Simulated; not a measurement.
Run report: Zn8O7 (charge +1), geometry relaxation (part 2 of 2)

The same run, continued: Zn8O7 (defect cell, 15 atoms in the cell, total charge +1); DFT PBE, scalar-relativistic, plane waves, PAW, spin-polarised; cutoff 420 eV, 4×4×4 k-mesh, Gaussian smearing of 0.01 eV, collinear spins. The structure derives from a Materials Project entry. It belongs to a series of runs on one base structure; here: O vacancy (site b), charge +1, atoms relaxed at the host's cell, started again with a moment of 3 μB.

Geometry of the input (Å; fractional positions):
```
0.0000  0.0000  5.2932
6.5588  -0.0000  0.0000
-3.2794  5.6801  0.0000
Zn 0.4537  0.3333  0.1667
Zn 0.5033  0.3380  0.6690
Zn 0.5033  0.8310  0.1620
Zn 0.5033  0.8310  0.6690
Zn 0.0071  0.1582  0.3418
Zn 0.0071  0.1582  0.8163
Zn 0.0071  0.6837  0.3418
Zn 0.0082  0.6667  0.8333
O  0.8813  0.3341  0.6671
O  0.8813  0.8329  0.1659
O  0.8813  0.8329  0.6671
O  0.3810  0.1659  0.3341
O  0.3810  0.1659  0.8317
O  0.3810  0.6683  0.3341
O  0.3826  0.6667  0.8333
```

## Output, continued
```
  k-point 0 ↑: bands = ["-11.4968", "-10.9831", "-10.9831", "-10.9659", "-10.7797", "-10.7797", "-10.6018", "0.3912", "0.4956", "0.4956", "0.6083", "0.6754", "0.6754", "0.7058", "0.7058", "0.7374", "0.7498", "0.7498", "0.8254", "0.9629", "1.1015", "1.1015", "1.1869", "1.1869", "1.2364", "1.3962", "1.3962", "1.4385", "1.4776", "1.5579", "1.5579", "1.7056", "1.7353", "1.7567", "1.7567", "1.8061", "1.8061", "1.8922", "1.9948", "1.9948", "2.0917", "2.0917", "2.2811", "2.2811", "2.2977", "2.2977", "2.2977", "2.3256", "2.6061", "2.7593", "2.7593", "2.9309", "3.2037", "3.2037", "3.5746", "3.5746", "4.0813", "4.4005", "4.5933", "4.5933", "5.1549", "5.1549", "5.4934", "5.4934", "5.4940", "5.7682", "6.0534", "6.2302", "6.2302", "9.4734", "10.9838", "10.9838", "11.3240", "11.5739", "12.7972", "12.7972", "12.8097", "13.9515", "13.9515", "14.0952", "14.2638", "14.2638", "14.5752", "15.8419", "16.7302"]
  k-point 1 ↑: bands = ["-11.4307", "-11.0600", "-10.9874", "-10.9452", "-10.8022", "-10.7773", "-10.5978", "0.4035", "0.4815", "0.5367", "0.6019", "0.6694", "0.7024", "0.7032", "0.7229", "0.7574", "0.7824", "0.8115", "0.8558", "0.9801", "1.0984", "1.1092", "1.1615", "1.2152", "1.2901", "1.3550", "1.3551", "1.4173", "1.4293", "1.5320", "1.5370", "1.6352", "1.6738", "1.6871", "1.7265", "1.7884", "1.8427", "1.9436", "2.0220", "2.0300", "2.0721", "2.0837", "2.2561", "2.2878", "2.2888", "2.3358", "2.3461", "2.4308", "2.5372", "2.7731", "2.7838", "3.0440", "3.2950", "3.3387", "3.5444", "3.6761", "4.0207", "4.2265", "4.4498", "4.6884", "5.0669", "5.0842", "5.2985", "5.3013", "5.4434", "5.5030", "5.9808", "6.1367", "6.8106", "9.4572", "10.6273", "10.7492", "11.3937", "11.9715", "12.5578", "13.3652", "13.6514", "13.9916", "14.1669", "14.2434", "14.3993", "14.4271", "14.7710", "15.9549", "16.5803"]
  k-point 2 ↑: bands = ["-11.3034", "-11.1998", "-10.9916", "-10.9149", "-10.8295", "-10.7749", "-10.5969", "0.3932", "0.5015", "0.5709", "0.6356", "0.6637", "0.6788", "0.7364", "0.7390", "0.7636", "0.7796", "0.8961", "0.9276", "0.9355", "1.1079", "1.1096", "1.1942", "1.2734", "1.2904", "1.3119", "1.3400", "1.3963", "1.4163", "1.4594", "1.4765", "1.6203", "1.6353", "1.6733", "1.7008", "1.7792", "1.8115", "1.9572", "2.0229", "2.0309", "2.0409", "2.0650", "2.2398", "2.2740", "2.2831", "2.3978", "2.4120", "2.4433", "2.5162", "2.8224", "2.9183", "3.0620", "3.3823", "3.6458", "3.6701", "3.7777", "3.8398", "4.0993", "4.2825", "4.5490", "4.9053", "4.9187", "5.0027", "5.1275", "5.5089", "5.5232", "5.9189", "6.0314", "7.6645", "8.6271", "10.5884", "11.1101", "11.4356", "11.9596", "12.8800", "13.4661", "13.6819", "14.1619", "14.5034", "14.5358", "14.7714", "14.8393", "15.7037", "15.7491", "16.1801"]
  k-point 12 ↓: bands = ["-11.1027", "-11.0825", "-10.9854", "-10.9706", "-10.8887", "-10.8762", "-10.6416", "0.3217", "0.3516", "0.3940", "0.4241", "0.4704", "0.5674", "0.6005", "0.6408", "0.7228", "0.7698", "0.7756", "0.8347", "0.8962", "0.9447", "1.0291", "1.1017", "1.1511", "1.2125", "1.2596", "1.2858", "1.3066", "1.3277", "1.4483", "1.5272", "1.5513", "1.6163", "1.6346", "1.7070", "1.7444", "1.7604", "1.8220", "1.9806", "2.0181", "2.1145", "2.1668", "2.2002", "2.2344", "2.2535", "2.2890", "2.4346", "2.7197", "2.9155", "3.0750", "3.4456", "3.5473", "3.5794", "3.8555", "3.9219", "4.1419", "4.2627", "4.7609", "4.8122", "4.9004", "5.0051", "5.0806", "5.1072", "5.1346", "5.2344", "5.2553", "5.2810", "5.5710", "7.9100", "9.8013", "10.1719", "10.6824", "11.4023", "11.8138", "12.1484", "13.1003", "13.6587", "13.8297", "14.4282", "15.1369", "15.2002", "15.3053", "15.4474", "15.5988", "15.8898"]
--- Relaxed structure (2 steps of the walk, 2 accepted, 0 SCFs on fresh bases) ---
  F+E_penalty+E_count = -30533.20493626 eV   max|allowed force component| = 5.253e-3 eV/Å
  atoms:
    - { symbol: Zn, position: [0.45369723159999986, 0.3333333333333333, 0.16666666666666669] }
    - { symbol: Zn, position: [0.5032900874999999, 0.33803812266666666, 0.6690190613333333] }
    - { symbol: Zn, position: [0.5032900874999999, 0.8309809386666667, 0.16196187733333328] }
    - { symbol: Zn, position: [0.5032900874999999, 0.8309809386666667, 0.6690190613333333] }
    - { symbol: Zn, position: [0.007138531499999998, 0.15816389039999998, 0.34183610959999994] }
    - { symbol: Zn, position: [0.007138531499999998, 0.15816389039999992, 0.8163277807999998] }
    - { symbol: Zn, position: [0.007138531499999998, 0.6836722191999999, 0.34183610959999994] }
    - { symbol: Zn, position: [0.008213916899999998, 0.6666666666666665, 0.8333333333333333] }
    - { symbol: O, position: [0.8813175583999998, 0.33414274779999986, 0.6670713738999999] }
    - { symbol: O, position: [0.8813175583999998, 0.8329286260999997, 0.16585725219999997] }
    - { symbol: O, position: [0.8813175583999998, 0.8329286260999997, 0.6670713739] }
    - { symbol: O, position: [0.3810200378999999, 0.1658735838, 0.3341264161999999] }
    - { symbol: O, position: [0.3810200378999999, 0.16587358379999995, 0.8317471675999999] }
    - { symbol: O, position: [0.3810200378999999, 0.6682528323999999, 0.3341264161999999] }
    - { symbol: O, position: [0.3825646171999999, 0.6666666666666665, 0.8333333333333333] }
--- Löwdin populations: 15 sites ---
  site symbol       q [e]    m [muB]
     0     Zn     10.6713     0.0054
     1     Zn     10.5642     0.0004
     2     Zn     10.5642     0.0004
     3     Zn     10.5642     0.0004
     4     Zn     10.7154     0.0071
     5     Zn     10.7154     0.0071
     6     Zn     10.7154     0.0071
     7     Zn     10.5662     0.0003
     8      O      7.2148     0.0049
     9      O      7.2148     0.0049
    10      O      7.2148     0.0049
    11      O      7.2155     0.0030
    12      O      7.2155     0.0030
    13      O      7.2155     0.0030
    14      O      7.2303     0.0012
  spilling = 0.010237 (of n_electrons = 137.000000)
```

## File populations.tsv
```
# site	symbol	l	j	q_up	q_dn
# orbitals = lowdin
# n_electrons = 137.000000
# spilling = 0.010237
0	Zn	0_4S	-	0.357294	0.352595
0	Zn	2_3D	-	4.981023	4.980372
1	Zn	0_4S	-	0.294437	0.294226
1	Zn	2_3D	-	4.987869	4.987705
2	Zn	0_4S	-	0.294437	0.294226
2	Zn	2_3D	-	4.987869	4.987705
3	Zn	0_4S	-	0.294437	0.294226
3	Zn	2_3D	-	4.987869	4.987705
4	Zn	0_4S	-	0.378073	0.371342
4	Zn	2_3D	-	4.983148	4.982810
5	Zn	0_4S	-	0.378073	0.371342
5	Zn	2_3D	-	4.983148	4.982810
6	Zn	0_4S	-	0.378073	0.371342
6	Zn	2_3D	-	4.983148	4.982810
7	Zn	0_4S	-	0.294734	0.294568
7	Zn	2_3D	-	4.988519	4.988399
8	O	0_2S	-	0.942579	0.942068
8	O	1_2P	-	2.667277	2.662902
9	O	0_2S	-	0.942579	0.942068
9	O	1_2P	-	2.667277	2.662902
10	O	0_2S	-	0.942579	0.942068
10	O	1_2P	-	2.667277	2.662902
11	O	0_2S	-	0.941868	0.941226
11	O	1_2P	-	2.667362	2.665005
12	O	0_2S	-	0.941868	0.941226
12	O	1_2P	-	2.667362	2.665005
13	O	0_2S	-	0.941868	0.941226
13	O	1_2P	-	2.667362	2.665005
14	O	0_2S	-	0.934776	0.934706
14	O	1_2P	-	2.680992	2.679872
```

## Trajectory as extended XYZ (Å, eV, eV/Å), 2 frames, from step=1 to step=2
```
15
Lattice="0.0000 0.0000 5.2932 6.5588 -0.0000 0.0000 -3.2794 5.6801 0.0000" Properties=species:S:1:pos:R:3:forces:R:3 step=1 energy=-30533.20493
Zn    1.6397    0.9467    2.4015    0.0000   0.0000  -0.0025
Zn    0.0231    3.8001    2.6640    0.0019   0.0011   0.0025
Zn    4.9191    0.9200    2.6640    0.0000  -0.0021   0.0025
Zn    3.2562    3.8001    2.6640   -0.0019   0.0011   0.0025
Zn   -0.0837    1.9417    0.0378    0.0004  -0.0002  -0.0005
Zn   -1.6397    4.6368    0.0378    0.0000   0.0004  -0.0005
Zn    3.3630    1.9417    0.0378   -0.0004  -0.0002  -0.0005
Zn    1.6397    4.7334    0.0435    0.0000   0.0000  -0.0053
O     0.0040    3.7890    4.6650   -0.0023  -0.0013  -0.0006
O     4.9191    0.9421    4.6650    0.0000   0.0026  -0.0006
O     3.2754    3.7890    4.6650    0.0023  -0.0013  -0.0006
O    -0.0078    1.8979    2.0168   -0.0026   0.0015   0.0004
O    -1.6397    4.7244    2.0168    0.0000  -0.0030   0.0004
O     3.2872    1.8979    2.0168    0.0026   0.0015   0.0004
O     1.6397    4.7334    2.0250    0.0000   0.0000   0.0023
15
Lattice="0.0000 0.0000 5.2932 6.5588 -0.0000 0.0000 -3.2794 5.6801 0.0000" Properties=species:S:1:pos:R:3:forces:R:3 step=2 energy=-30533.20494
Zn    1.6397    0.9467    2.4015    0.0000   0.0000  -0.0025
Zn    0.0231    3.8001    2.6640    0.0019   0.0011   0.0025
Zn    4.9191    0.9200    2.6640    0.0000  -0.0022   0.0025
Zn    3.2562    3.8001    2.6640   -0.0019   0.0011   0.0025
Zn   -0.0837    1.9417    0.0378    0.0003  -0.0002  -0.0005
Zn   -1.6397    4.6368    0.0378    0.0000   0.0003  -0.0005
Zn    3.3630    1.9417    0.0378   -0.0003  -0.0002  -0.0005
Zn    1.6397    4.7334    0.0435    0.0000   0.0000  -0.0053
O     0.0040    3.7890    4.6650   -0.0023  -0.0013  -0.0007
O     4.9191    0.9421    4.6650    0.0000   0.0026  -0.0007
O     3.2754    3.7890    4.6650    0.0023  -0.0013  -0.0007
O    -0.0078    1.8979    2.0168   -0.0026   0.0015   0.0004
O    -1.6397    4.7244    2.0168    0.0000  -0.0031   0.0004
O     3.2872    1.8979    2.0168    0.0026   0.0015   0.0004
O     1.6397    4.7334    2.0250    0.0000   0.0000   0.0023
```

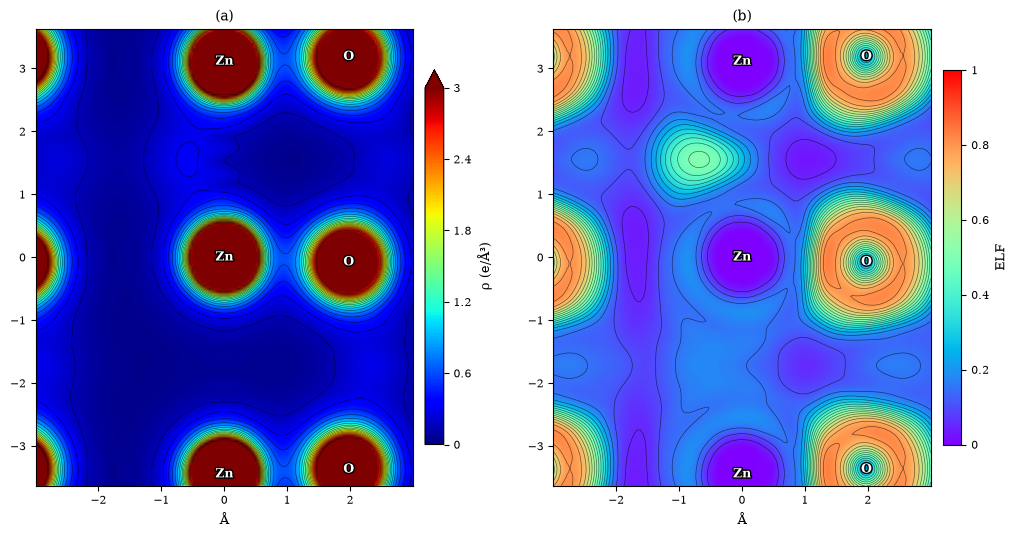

Fig. 1: (a) valence electron density; (b) ELF on the (010) plane of the calculation cell. The section cuts through Zn and O sites. Zn–O (1.98 Å): the density is about 0.62 e/Å³ at the midpoint; the ELF is about 0.25 at the midpoint; no shared pair; the contact is polar. Away from the nuclei the density in this plane falls to 0.03 e/Å³ at its lowest. The plotted fields are those of the smooth pseudo-waves, so they aren't physical inside the PAW spheres.

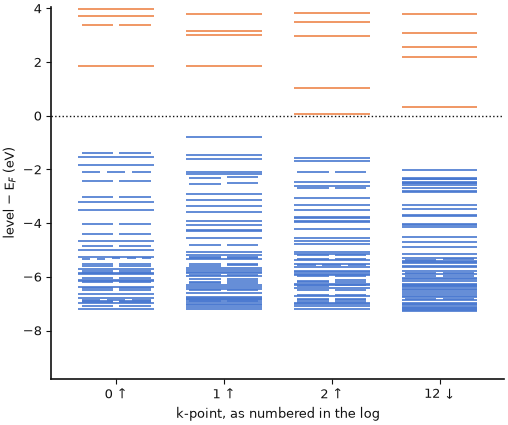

Fig. 2: Kohn–Sham levels near the Fermi level (dotted) at the few k-points that the log prints; levels within 0.02 eV of each other stand side by side. The system is metallic on the full mesh.

## Key numbers

```json
{"quantity": "outcome", "value": "converged"}
{"quantity": "electrons treated", "value": "137"}
{"quantity": "free energy", "value": "−30533.2049 eV"}
{"quantity": "Fermi energy", "value": "7.601 eV"}
{"quantity": "gap on the k-point mesh", "value": "none (metallic)"}
{"quantity": "net moment of the cell", "value": "0.06 μB"}
{"quantity": "integrated absolute moment", "value": "0.07 μB"}
{"quantity": "final volume", "value": "197.20 Å³"}
{"quantity": "largest force (length of the vector) at the end", "value": "0.005 eV/Å"}
{"quantity": "hardware", "value": "4 threads of Oxide Virtual Turin-like (Zen 5), 32 GiB of memory available, shared host"}
{"quantity": "wall time", "value": "28 s (CPU time 1.8 min)"}
{"quantity": "peak memory", "value": "0.87 GiB"}
```

## Notes

The program warns: starting moments were lost or changed.
